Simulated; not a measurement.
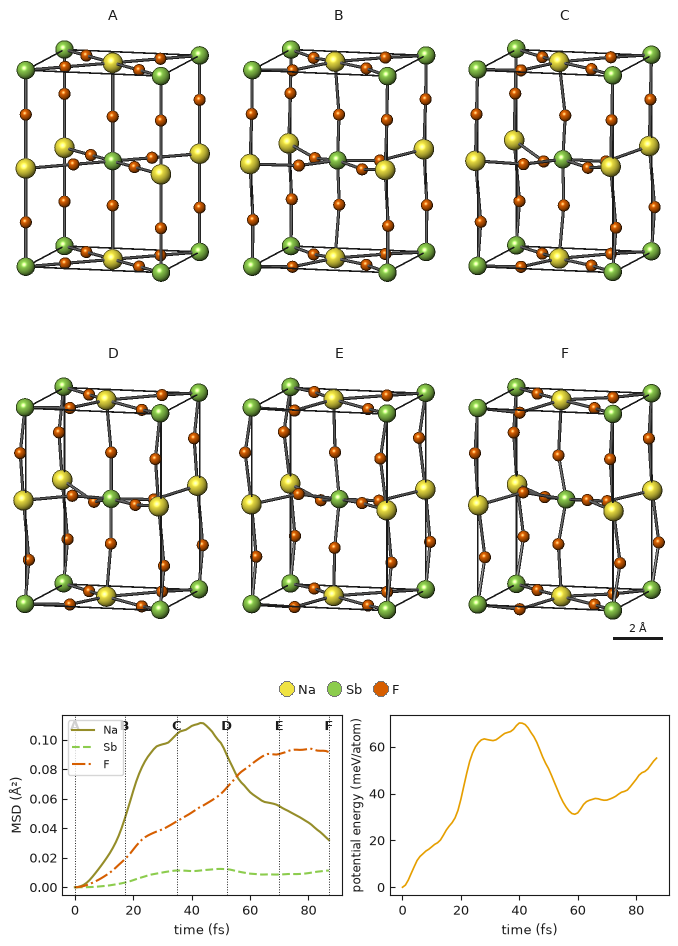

A Born-Oppenheimer molecular dynamics run of a 16-atom cell of NaSbF6 (set up in Fm-3m), 87 fs long. Frames (A at 0 fs, B at 17 fs, C at 35 fs, D at 52 fs, E at 70 fs, F at 87 fs) and the history of the run. A ball-and-stick model of the simulation cell, seen slightly off an axis. Bonds to atoms that aren't drawn are left out.

All numbers below come from DFT PBE, scalar-relativistic, plane waves, PAW. Set-up: plane-wave cutoff 420 eV; k-point mesh 2 × 2 × 1; Fermi-Dirac smearing 0.0689 eV; volume 1.02 times that of the reference cell; Langevin thermostat (NVT); set temperature 800 K; time step 1 fs; friction 0.05 per fs.

What happens in this trajectory?

Answer. The mean temperature in the second half is 748 K (standard deviation 95 K). The potential energy in the second half lies on average 43.6 meV per atom above the first frame. The mean pressure there is 3.5 GPa. In the second half of the run the atoms are, in the root-mean-square, this far from where they began (common drift taken out): F 0.29 Å, Na 0.25 Å, Sb 0.10 Å. The run lasts only 87 fs, too short to tell vibration from diffusion.

The run took roughly 11 core-minutes on a shared host.
